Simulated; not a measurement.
System: BN, space group P6_3mc (No. 186).

Input of the run:
```
crystal:
  lattice:
    - [2.5433023928, 0.0, 0.0]
    - [-1.2716511964, 2.2025644816, 0.0]
    - [0.0, 0.0, 4.2063340361]
  atoms:
    - { symbol: B, position: [0.6666666667, 0.3333333333, 0.9997602446] }
    - { symbol: B, position: [0.3333333333, 0.6666666667, 0.4997602446] }
    - { symbol: "N", position: [0.6666666667, 0.3333333333, 0.6252397554] }
    - { symbol: "N", position: [0.3333333333, 0.6666666667, 0.1252397554] }
basis:
  ecutwfc: 420
kpoints:
  mp_grid: { grid: [12, 12, 6] }
hamiltonian:
  xc: pbe
scf:
  occupations: { method: fixed }
output:
  eigenvalues: true
phonons:
  method: dfpt
  dielectric: true
  rigid_motions: translations
  eigenvectors: true
```

Launched with:
```bash
dft run input.yaml --threads 1 --pin off --max-ram 3072MiB --backend cpu --events-out ev --progress --plain --runs-dir out
```

Computed with an electronic-structure code: optical phonons of an insulator on the approach to the zone centre along x, y and z with the field of polar modes, imaginary frequencies are negative; plane waves with PAW datasets. Level: PBE, no spin polarisation.

- wave cutoff: 420 eV
- k mesh: 12×12×6
- occupations: fixed
- pressure: 5 GPa

Predict the polar optical modes, transverse and longitudinal, for each direction of approach to the zone centre.

Along x the polar lines lie at 1023.4, 1056.5, 1275.6 cm⁻¹; along y the polar lines lie at 1023.4, 1056.5, 1275.6 cm⁻¹; along z the polar lines lie at 1056.5, 1263.0 cm⁻¹ (lines above 2 % of the strongest).

```
at  frequency (cm⁻¹)  degeneracy  dipole strength ((D/Å)²/amu)
 x             473.0           2                             0
 x             957.5           2                             0
 x             967.5           1                             0
 x            1023.4           1                          28.6
 x            1056.5           1                          25.7
 x            1119.4           1                             0
 x            1275.6           1                          25.7
 y             473.0           2                             0
 y             957.5           2                             0
 y             967.5           1                             0
 y            1023.4           1                          28.6
 y            1056.5           1                          25.7
 y            1119.4           1                             0
 y            1275.6           1                          25.7
 z             473.0           2                             0
 z             957.5           2                             0
 z             967.5           1                             0
 z            1056.5           2                          51.4
 z            1119.4           1                             0
 z            1263.0           1                          28.6
```

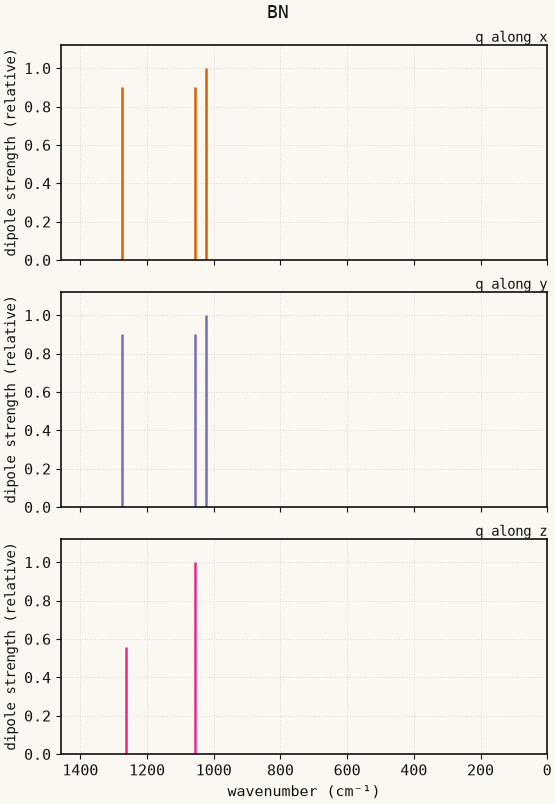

Each panel is scaled to its strongest line.

Run time: the PBE phonon run behind this took 70 s on one thread of AMD EPYC 7R43 (Zen 3), with a peak memory of 0.66 GiB. The host was shared, and the program was a development build.
